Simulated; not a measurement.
**Field-gradient calculation of Th3Sb4 (part 1 of 2)**

- system: Th3Sb4 (I-43d, 14 atoms in the cell)
- method: DFT, PBEsol, plane waves, PAW, no spin polarisation

The structure derives from an entry of the Crystallography Open Database. Figures and captions count atoms from 1; the log counts them from 0 in places.

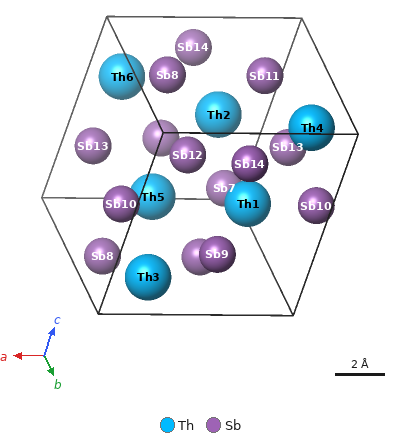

Figure 1. The structure (spheres-only view of the cell of the calculation, seen at an oblique angle; atoms are numbered from 1 in the order of the input).

Input file:
```yaml
crystal:
  lattice:
    - [-4.686, 4.686, 4.686]
    - [4.686, -4.686, 4.686]
    - [4.686, 4.686, -4.686]
  atoms:
    - { symbol: Th, position: [0.25, 0.625, 0.375] }
    - { symbol: Th, position: [0.375, 0.25, 0.625] }
    - { symbol: Th, position: [0.75, 0.875, 0.125] }
    - { symbol: Th, position: [0.125, 0.75, 0.875] }
    - { symbol: Th, position: [0.625, 0.375, 0.25] }
    - { symbol: Th, position: [0.875, 0.125, 0.75] }
    - { symbol: Sb, position: [0.1666, 0.1666, 0.1666] }
    - { symbol: Sb, position: [0.8334, 0.5, 0.0] }
    - { symbol: Sb, position: [0.5, 0.0, 0.3334] }
    - { symbol: Sb, position: [0.0, 0.8334, 0.5] }
    - { symbol: Sb, position: [0.3334, 0.5, 0.0] }
    - { symbol: Sb, position: [0.6666, 0.6666, 0.6666] }
    - { symbol: Sb, position: [0.0, 0.3334, 0.5] }
    - { symbol: Sb, position: [0.5, 0.0, 0.8334] }
kpoints:
  mp_grid: { grid: [5, 5, 5] }
scf:
  occupations: { method: fermi_dirac, width: 0.05 }
hamiltonian:
  xc: pbesol
  pseudopotentials: { kind: paw }
output:
  forces: true
  stress: true
  populations: true
  efg: { quadrupole_moments_barn: { Sb: -0.543 }, contact_densities: true }
  write_density: true
  write_potential: true
  elf: true
  volumetric_format: npy
```

Machine: 1 thread of an x86-64 CPU, shared host.

Command:
```bash
dft run input.yaml --threads 1 --pin off --max-ram 3072MiB --backend cpu --events-out ev --progress --plain --runs-dir out
```

What the program printed:
```
Th: projections on atomic orbitals take those of the free atom [Xe 4f14 5d10] 5f0 6s2 6p6 6d2 7s2, of charge +0.00 (hamiltonian.pseudopotentials.projection_atoms); the dataset's partial waves leave at most 9.8e-5 of an orbital's norm unspanned inside its sphere
Sb, Th: output.efg is read without spin–orbit coupling, which moves field gradients at and beside such atoms by some per cent and up to a factor of two; PAW files take it under magnetization.noncollinear and magnetization.spin_orbit
Engine: dft, x86_64-unknown-linux-gnu
Pseudopotentials: kind: paw
Pseudopotential: Th, paw, valence charge 12, recommended cutoff 420 eV (normal), Th.paw
Pseudopotential: Sb, paw, valence charge 15, recommended cutoff 420 eV (normal), Sb.paw
Functional definition: PBEsol
  exchange = pbesol_x
  correlation = pbesol_c
Crystal: 14 atoms, lattice volume = 411.592 Å³
Basis set: ecut = 420 eV, 8007 PW (Γ), exchange–correlation on 120×120×120 points (8 copies of the dense FFT grid, shifted against one another)
Bands: 116, of which v1, the nominal top of the filled ones, is band 96 counted from 1 (95 counted from 0)
Symmetry: 24 space group operations
Space group: I-43d (ITA 220), of the structure as read, at distance tolerance 7.4e-5 Å
k-points: 10 of 125 (time reversal used)
Non-local potential: Th, projectors of the file, l = 0: 3, l = 1: 2, l = 2: 2, l = 3: 3
Non-local potential: Sb, projectors of the file, l = 0: 2, l = 1: 2, l = 2: 2, l = 3: 2
PAW form: soft (Blöchl's): semilocal exchange-correlation on the pseudo side does not see the compensation charge
PAW frozen core: Th, regenerated for the run's functional, and the local potential with it (the file was generated under x = pbe(κ = 0.804, μ = 0.2195149727645171), c = pbe(β = 0.06672455060314922))
PAW frozen core: Sb, regenerated for the run's functional, and the local potential with it (the file was generated under x = pbe(κ = 0.804, μ = 0.2195149727645171), c = pbe(β = 0.06672455060314922))
PAW one-centre angular grid: Th, 590 points (default); XC on 64 Gauss nodes
PAW one-centre angular grid: Sb, 590 points (default); XC on 64 Gauss nodes
Initial density: superposition of atomic densities (neutral atoms: chi_scale 0, normalization atom), corrected by the library's trained network
Initial wavefunctions: pseudopotential atomic-orbital guess
Functional: x = pbesol(κ = 0.804, μ = 0.12345679012345678), c = pbesol(β = 0.046)
SCF iter   1: F=—  HF=-129614.647848 eV  |F-HF|=—  |Δ(HF+E_count)|=         —  Δρ=5.90e-3  dr2=5.88e-2  ethr=1.77e-3  ⟨swp⟩=9.6  Hψ=5111  notcnv=0
preconditioner: auto → Resta (q_TF=auto, 2.403 Å⁻¹)  ε∞=4.2  [insulator: Δε(μ)=0.333 eV  Ē_g=10.289 eV  σ=0.050 eV  W_gap=0.90  n_scr=86 (ndim 8)  ℏωp=18.3 eV  f_vac=0.000  D(μ)=0.76/eV (n_scr^D=0)  ε∞_Penn≈4.2]
SCF iter   2: F=—  HF=-129614.644511 eV  |F-HF|=—  |Δ(HF+E_count)|=   3.34e-3  Δρ=3.28e-3  dr2=1.51e-2  ethr=3.06e-5  ⟨swp⟩=3.7  Hψ=3033  notcnv=0  defer=34
SCF iter   3: F=—  HF=-129614.649458 eV  |F-HF|=—  |Δ(HF+E_count)|=   4.95e-3  Δρ=5.58e-4  dr2=1.17e-3  ethr=7.84e-6  ⟨swp⟩=2.0  Hψ=1834  notcnv=0  defer=34
SCF iter   4: F=—  HF=-129614.649147 eV  |F-HF|=—  |Δ(HF+E_count)|=   3.11e-4  Δρ=1.84e-4  dr2=8.02e-5  ethr=6.09e-7  ⟨swp⟩=2.3  Hψ=2062  notcnv=0  defer=34
SCF iter   5: F=—  HF=-129614.649051 eV  |F-HF|=—  |Δ(HF+E_count)|=   9.60e-5  Δρ=2.97e-5  dr2=3.51e-6  ethr=4.18e-8  ⟨swp⟩=2.0  Hψ=2050  notcnv=0  defer=34
SCF iter   6: F=—  HF=-129614.649050 eV  |F-HF|=—  |Δ(HF+E_count)|=   1.08e-6  Δρ=6.21e-6  dr2=2.01e-7  ethr=1.83e-9  ⟨swp⟩=2.0  Hψ=2035  notcnv=0  defer=34
SCF iter   7: F=-129614.649050 eV  HF=-129614.649050 eV  |F-HF|=1.98e-9  |Δ(HF+E_count)|=   1.41e-8  Δρ=1.32e-6  dr2=1.04e-8  ethr=5.21e-11  ⟨swp⟩=26.4  Hψ=9036  notcnv=0
SCF 1 converged in 7 iterations: F = -129614.649050 eV  dr2 = 1.04e-8
  greatest PAW one-centre occupation: 0.996 electrons in one spin orbital (limit 2), on the Sb atom at site 7 (counted from 0), in its partial waves of l = 2
SCF converged after 7 iterations
Free energy (F): -129614.649050 eV
Harris-Foulkes:  -129614.649050 eV  (|F-HF|=1.98e-9)
Internal energy: -129614.639795 eV  (E = F + TS)
E sigma→0 (E₀):  -129614.644422 eV
Entropy (-TS):   -0.009255 eV (-0.661 meV/atom)
Fermi energy:    13.144984 eV
--- Per-component energies (eV) ---
  E_band       = -1101.585255
  E_kinetic    = 3021.867856
  E_local      = -14426.549822  (includes V_loc(G=0)·N_el)
  E_nonlocal   = 3882.919911
  E_hartree    = 6265.749871
  E_xc         = -3421.591927
  E_vxc        = -1848.287022  (∫ρ·V_xc dr)
  E_paw        = -107254.415630  (= ΣΔE_a)
  E_vpaw       = -4263.033441  (= ΣTr[D̂ρ^β])
  E_aug_tail   = -0.000019  (compensation charges beyond the density's cutoff)
  E_ewald      = -17686.098863
  E_core_change = 3.478828  (= ΣΔE_core)
  E_smearing   = -0.009255  (= −TS)
  E_closure    = 0.000000  (closes the sum)
  Σ components = -129614.649050   (vs F -129614.649050, Δ=0.00e0)
--- Forces (eV/Å), atoms counted from 1 ---
  atom   1  Th     0.00000000     0.00000000    -0.00000000
  atom   2  Th     0.00000000     0.00000000     0.00000000
  atom   3  Th     0.00000000    -0.00000000    -0.00000000
  atom   4  Th     0.00000000    -0.00000000    -0.00000000
  atom   5  Th     0.00000000     0.00000000     0.00000000
  atom   6  Th     0.00000000    -0.00000000    -0.00000000
  atom   7  Sb    -0.18294670    -0.18294670    -0.18294670
  atom   8  Sb    -0.18294670     0.18294670     0.18294670
  atom   9  Sb     0.18294670     0.18294670    -0.18294670
  atom  10  Sb     0.18294670    -0.18294670     0.18294670
  atom  11  Sb    -0.18294670     0.18294670     0.18294670
  atom  12  Sb    -0.18294670    -0.18294670    -0.18294670
  atom  13  Sb     0.18294670    -0.18294670     0.18294670
  atom  14  Sb     0.18294670     0.18294670    -0.18294670
  max |Σ_I F_I| component: 3.33e-16 eV/Å
--- Stress (GPa, compression-positive) ---
       -1.333242       0.000000       0.000000
       -0.000000      -1.333242       0.000000
        0.000000       0.000000      -1.333242
  P = ⅓ Tr σ = -1.3332 GPa (-13.332 kbar)
--- PAW observables at the nuclei: V_zz in 10²¹ V/m², potentials from the cell's mean, atoms counted from 1 ---
  atom   1  Th V_zz =    -2.688691   η = 0.0000   by run symmetry: allowed
            electrostatic potential = -20418.280457 V   contact ρ = 31035244.015472 e/Å³
  atom   2  Th V_zz =    -2.688691   η = 0.0000   by run symmetry: allowed
            electrostatic potential = -20418.280457 V   contact ρ = 31035244.015472 e/Å³
  atom   3  Th V_zz =    -2.688691   η = 0.0000   by run symmetry: allowed
            electrostatic potential = -20418.280457 V   contact ρ = 31035244.015472 e/Å³
  atom   4  Th V_zz =    -2.688691   η = 0.0000   by run symmetry: allowed
            electrostatic potential = -20418.280457 V   contact ρ = 31035244.015472 e/Å³
  atom   5  Th V_zz =    -2.688691   η = 0.0000   by run symmetry: allowed
            electrostatic potential = -20418.280457 V   contact ρ = 31035244.015472 e/Å³
  atom   6  Th V_zz =    -2.688691   η = 0.0000   by run symmetry: allowed
            electrostatic potential = -20418.280457 V   contact ρ = 31035244.015472 e/Å³
  atom   7  Sb V_zz =    -4.205421   η = 0.0000   by run symmetry: allowed   C_q = +55.2158 MHz
            electrostatic potential = -8415.323211 V   contact ρ = 1348133.896208 e/Å³
  atom   8  Sb V_zz =    -4.205421   η = 0.0000   by run symmetry: allowed   C_q = +55.2158 MHz
            electrostatic potential = -8415.323211 V   contact ρ = 1348133.896208 e/Å³
  atom   9  Sb V_zz =    -4.205421   η = 0.0000   by run symmetry: allowed   C_q = +55.2158 MHz
            electrostatic potential = -8415.323211 V   contact ρ = 1348133.896208 e/Å³
  atom  10  Sb V_zz =    -4.205421   η = 0.0000   by run symmetry: allowed   C_q = +55.2158 MHz
            electrostatic potential = -8415.323211 V   contact ρ = 1348133.896208 e/Å³
  atom  11  Sb V_zz =    -4.205421   η = 0.0000   by run symmetry: allowed   C_q = +55.2158 MHz
            electrostatic potential = -8415.323211 V   contact ρ = 1348133.896208 e/Å³
  atom  12  Sb V_zz =    -4.205421   η = 0.0000   by run symmetry: allowed   C_q = +55.2158 MHz
            electrostatic potential = -8415.323211 V   contact ρ = 1348133.896208 e/Å³
  atom  13  Sb V_zz =    -4.205421   η = 0.0000   by run symmetry: allowed   C_q = +55.2158 MHz
            electrostatic potential = -8415.323211 V   contact ρ = 1348133.896208 e/Å³
  atom  14  Sb V_zz =    -4.205421   η = 0.0000   by run symmetry: allowed   C_q = +55.2158 MHz
            electrostatic potential = -8415.323211 V   contact ρ = 1348133.896208 e/Å³
--- Band table (eV; the first three rows and the last of 10) ---
  k-point 0: bands = ["-26.7231", "-26.7108", "-26.7108", "-26.7108", "-26.7059", "-26.7059", "-15.0834", "-15.0834", "-15.0834", "-15.0812", "-15.0812", "-15.0812", "-15.0744", "-15.0744", "-15.0730", "-15.0730", "-15.0681", "-15.0681", "-15.0681", "-15.0657", "-15.0657", "-15.0657", "-15.0628", "-15.0628", "-15.0605", "-15.0605", "-15.0540", "-15.0540", "-15.0540", "-15.0505", "-15.0505", "-15.0505", "-15.0441", "-15.0353", "-15.0353", "-15.0353", "-15.0344", "-15.0326", "-15.0326", "-15.0326", "-15.0282", "-15.0282", "-15.0282", "-15.0231", "-15.0231", "-15.0231", "-4.8914", "-4.8914", "-4.8914", "-4.8574", "-4.8161", "-4.8161", "-4.8161", "-4.6289", "-4.6289", "-4.6289", "-4.5983", "-4.5983", "-4.5230", "-4.5230", "-4.5230", "-4.4980", "-4.4980", "-4.4980", "2.4189", "3.6716", "4.6460", "4.6460", "4.6460", "4.6983", "4.6983", "4.6983", "8.8143", "8.8143", "8.8143", "8.9108", "8.9108", "9.4184", "9.4184", "10.2327", "10.8712", "10.8712", "10.8712", "11.2343", "11.6204", "11.6204", "11.6204", "12.0353", "12.0353", "12.0353", "12.4536", "12.4536", "12.4536", "12.5471", "12.5471", "12.5471", "13.0234", "13.0234", "13.8054", "13.8054", "13.8054", "14.2931", "14.3610", "14.3610", "14.3610", "14.6974", "14.6974", "14.6974", "14.7933", "14.7933", "14.7933", "14.8642", "14.8642", "15.0147", "15.0147", "15.0486"]
  k-point 1: bands = ["-26.7217", "-26.7115", "-26.7109", "-26.7109", "-26.7063", "-26.7061", "-15.0830", "-15.0828", "-15.0825", "-15.0814", "-15.0808", "-15.0806", "-15.0747", "-15.0745", "-15.0736", "-15.0728", "-15.0689", "-15.0684", "-15.0677", "-15.0666", "-15.0657", "-15.0649", "-15.0624", "-15.0623", "-15.0608", "-15.0607", "-15.0555", "-15.0554", "-15.0544", "-15.0518", "-15.0498", "-15.0491", "-15.0441", "-15.0372", "-15.0349", "-15.0345", "-15.0341", "-15.0322", "-15.0318", "-15.0301", "-15.0286", "-15.0285", "-15.0282", "-15.0242", "-15.0237", "-15.0234", "-4.9021", "-4.9013", "-4.8796", "-4.8720", "-4.7842", "-4.7782", "-4.7581", "-4.6916", "-4.6570", "-4.6282", "-4.5778", "-4.5735", "-4.5425", "-4.5362", "-4.5270", "-4.5156", "-4.5098", "-4.5005", "2.6088", "3.7041", "4.4143", "4.4897", "4.6049", "4.6365", "4.6940", "4.7354", "8.5503", "8.7463", "9.1006", "9.2359", "9.3210", "9.5874", "9.7565", "10.2761", "10.6330", "10.7028", "10.7714", "11.1908", "11.3636", "11.4916", "11.6093", "11.7478", "11.9207", "12.0450", "12.1138", "12.3445", "12.4593", "12.5242", "12.5368", "12.8175", "13.3531", "13.4205", "13.6141", "13.7391", "13.7845", "14.2370", "14.2803", "14.3349", "14.5173", "14.6215", "14.6597", "14.6825", "14.7515", "14.7750", "14.8029", "14.9758", "15.0029", "15.0175", "15.0261", "15.0430"]
```

Run time: a run of the calculation behind this (14 atoms in its input) took 93 s of wall time on one thread of Arm Neoverse V2. The machine was shared, so the time is rough. The program was a development build.
